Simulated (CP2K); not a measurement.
**K$_{2}$Se: 6 runs along one coordinate**

System: K$_{2}$Se (Fm-3m, 3 atoms in the cell).
Method: Kohn-Sham DFT of a periodic cell, PBEsol, GTH-PBE with UZH-TZVP basis, no spin polarisation (CP2K 2026.2).

The 6 runs differ only in the geometry, by an even scaling of the cell at fixed fractional positions. The structure derives from an entry of the Crystallography Open Database.

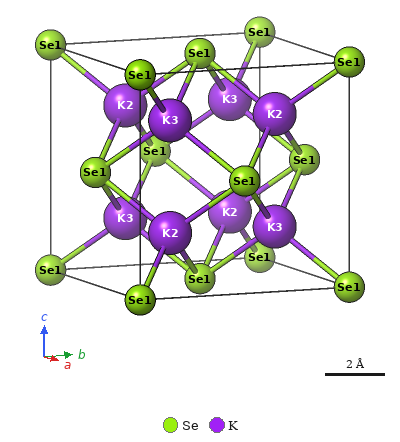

Figure 1. The structure of run 4 (ball-and-stick view of the cell 4 times as large as that of the calculation, set on its symmetry axes, seen slightly off an axis; atoms are numbered from 1 in the order of the input). An atom can appear more than once, as a periodic image.

### Input of run 4
```
&GLOBAL
  PROJECT k2se_eos
  RUN_TYPE ENERGY_FORCE
  PRINT_LEVEL LOW
&END GLOBAL
&FORCE_EVAL
  METHOD QS
  STRESS_TENSOR ANALYTICAL
  &DFT
    BASIS_SET_FILE_NAME BASIS_MOLOPT_UZH
    POTENTIAL_FILE_NAME POTENTIAL_UZH
    WFN_RESTART_FILE_NAME previous-RESTART.kp
    &MGRID
      CUTOFF 450
      REL_CUTOFF 60
      NGRIDS 4
    &END MGRID
    &QS
      METHOD GPW
      EPS_DEFAULT 1.0E-9
    &END QS
    &KPOINTS
      SCHEME MONKHORST-PACK 6 6 6
      GAMMA_CENTERED T
      SYMMETRY T
      SYMMETRY_BACKEND SPGLIB
    &END KPOINTS
    &SCF
      SCF_GUESS RESTART
      EPS_SCF 1.0E-6
      MAX_SCF 100
      ADDED_MOS 12
      CHOLESKY OFF
      EPS_EIGVAL 1.0E-7
      &DIAGONALIZATION ON
        ALGORITHM STANDARD
      &END DIAGONALIZATION
      &MIXING ON
        METHOD BROYDEN_MIXING
        ALPHA 0.4
        BETA 1.5
        NBUFFER 8
      &END MIXING
      &SMEAR ON
        METHOD FERMI_DIRAC
        ELECTRONIC_TEMPERATURE 580.23
      &END SMEAR
    &END SCF
    &XC
      &XC_FUNCTIONAL
        &GGA_X_PBE_SOL
        &END GGA_X_PBE_SOL
        &GGA_C_PBE_SOL
        &END GGA_C_PBE_SOL
      &END XC_FUNCTIONAL
    &END XC
    &PRINT
      &KPOINTS ON
      &END KPOINTS
      &MULLIKEN ON
      &END MULLIKEN
      &MO ON
        ENERGIES T
        OCCUPATION_NUMBERS T
        &EACH
          QS_SCF 0
        &END EACH
        ADD_LAST NUMERIC
      &END MO
    &END PRINT
  &END DFT
  &SUBSYS
    &CELL
      A 5.4636980752 0.0000000000 0.0000000000
      B 2.7318490376 4.7317013317 0.0000000000
      C 2.7318490376 1.5772337772 4.4610907976
      PERIODIC XYZ
    &END CELL
    &COORD
      Se  0.0000000000 0.0000000000 0.0000000000
      K   8.1955471128 4.7317013317 3.3458180982
      K   2.7318490376 1.5772337772 1.1152726994
    &END COORD
    &KIND Se
      BASIS_SET TZVP-MOLOPT-PBE-GTH-q6
      POTENTIAL GTH-PBE-q6
    &END KIND
    &KIND K
      BASIS_SET TZVP-MOLOPT-PBE-GTH-q9
      POTENTIAL GTH-PBE-q9
    &END KIND
    &PRINT
      &ATOMIC_COORDINATES ON
      &END ATOMIC_COORDINATES
      &CELL ON
      &END CELL
      &SYMMETRY ON
      &END SYMMETRY
    &END PRINT
  &END SUBSYS
  &PRINT
    &FORCES ON
    &END FORCES
    &STRESS_TENSOR ON
    &END STRESS_TENSOR
  &END PRINT
&END FORCE_EVAL
```

Command:
```bash
OMP_NUM_THREADS=1 cp2k.psmp -i k2se_eos.inp -o k2se_eos.out
```

Lattice vectors (Å) and fractional positions of run 4:
```
   5.463698    0.000000    0.000000
   2.731849    4.731701    0.000000
   2.731849    1.577234    4.461091
Se  0.000000  0.000000  0.000000
K   0.750000  0.750000  0.750000
K   0.250000  0.250000  0.250000
```

Run 3 differs from it as follows:
```diff
-      A 5.4636980752 0.0000000000 0.0000000000
-      B 2.7318490376 4.7317013317 0.0000000000
-      C 2.7318490376 1.5772337772 4.4610907976
+      A 5.3913226913 0.0000000000 0.0000000000
+      B 2.6956613457 4.6690224107 0.0000000000
+      C 2.6956613457 1.5563408036 4.4019965441
-      K   8.1955471128 4.7317013317 3.3458180982
-      K   2.7318490376 1.5772337772 1.1152726994
+      K   8.0869840370 4.6690224107 3.3014974081
+      K   2.6956613457 1.5563408036 1.1004991360
```

### Results, with one run withheld

| run | volume per atom (Å³) | free energy per atom, from the lowest run given (meV) | pressure (GPa) | gap on the mesh (eV) |
| --- | --- | --- | --- | --- |
| 1 | 35.428 | 3.40 | 0.94 | 2.13 |
| 2 | 36.182 | 0.00 | 0.51 | 2.08 |
| 3 | 36.936 | ? | ? | ? |
| 4 | 38.444 | 0.32 | −0.51 | 1.96 |
| 5 | 39.197 | 3.40 | −0.78 | 1.93 |
| 6 | 39.951 | 7.66 | −1.03 | 1.89 |

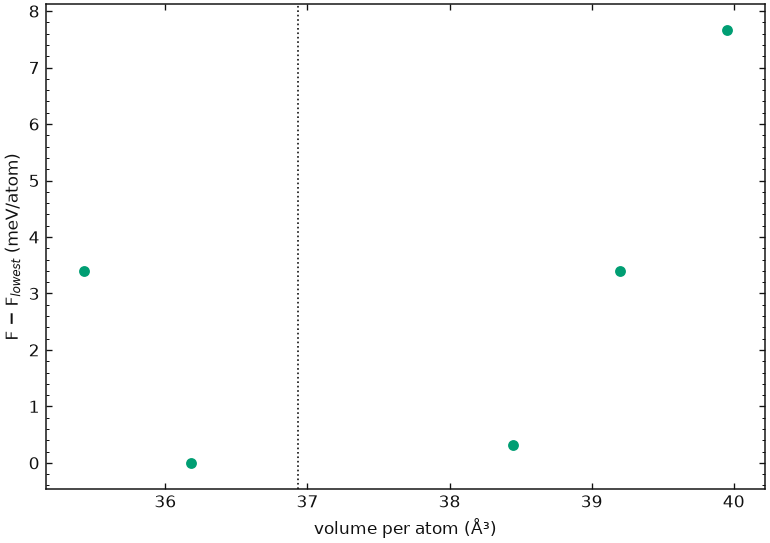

Figure 2. Free energy per atom of the runs given; the dotted line marks run 3.

Estimate the energy of run 3 from the others.

A cubic polynomial in V^(−2/3) (the Birch–Murnaghan form), fitted to the 5 runs given, misses them by at most 0.02 meV per atom. With x = V^(−2/3) − 0.08883 Å⁻², it reads F = −1.2451 − 946.92 x + 5.5039e+05 x² + 9.0592e+05 x³ (meV per atom). At run 3 it gives −1.53 meV per atom, and the run itself gives −1.51. The slope of the fit gives a pressure −dF/dV of 0.14 GPa there, and the run prints 0.14 GPa. The fit has its minimum at 37.230 Å³ per atom, where V d²F/dV² gives 17 GPa: the bulk modulus at this level, since symmetry fixes the shape and the positions. The gap on the mesh goes, without turning, from 2.13 eV in run 1 to 1.89 eV in run 6; run 3 has 2.04 eV. These are gaps of this functional on this mesh, which can miss the band edges; they aren't the measured gap.

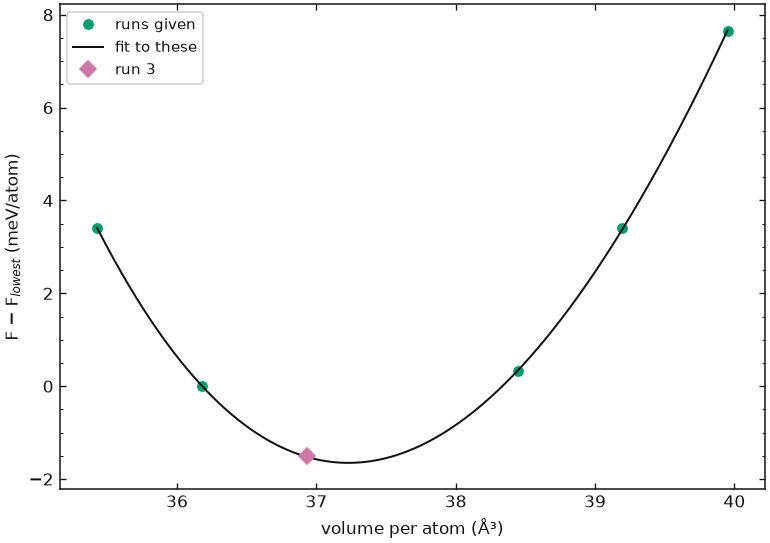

Figure 3. The fit and the withheld run.

### Some lines of the output (run 3)
```
[...]
 CELL| Volume [angstrom^3]:                                           110.807966
 CELL_REF| Volume [angstrom^3]:                                       110.807966
                        Smear method:                                FERMI_DIRAC
  Step     Update method      Time    Convergence         Total energy    Change
  Fermi energy:                                                 0.09696142475546
  Total energy:                                               -65.92065960501080
  Total energy (extrapolated to T->0):                        -65.92065960500523
 MO| E(Fermi):            0.096961 a.u.          2.638455 eV
```

Run times: 6 timed runs behind this (PBEsol single point; inputs of 3 atoms) needed 41 to 48 s of wall time each (median 44 s), on one thread of Intel Xeon Platinum 8488C (Sapphire Rapids). The hosts were shared with other jobs.
